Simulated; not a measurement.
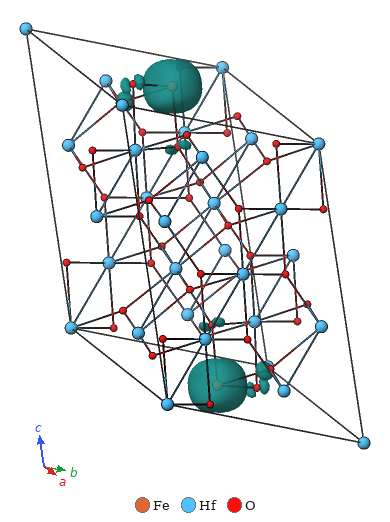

Hf₁₅FeO₃₂ (cell with a defect). Isosurfaces of the magnetisation density (up minus down) at +0.15 (teal) and −0.15 e/Å³ (pink), seen slightly off an axis. Sticks mark near contacts.

Spin-polarised.

Method: DFT PBEsol, scalar-relativistic, plane waves, PAW.

Which atoms carry the moments, and with what signs?

Answer. The largest spin moments sit on Fe: +3.0 μB in one cell of 48 atoms, with smaller moments on other sites: O (up to +0.10 μB): a single local moment. The cell of the calculation (48 atoms) carries 4.0 μB of net spin moment. Only one sign reaches the isovalue.

Time and hardware: the PBEsol relaxation behind this took 17 min of wall time on 4 threads of AMD EPYC (Zen 3). Shared host; development build.
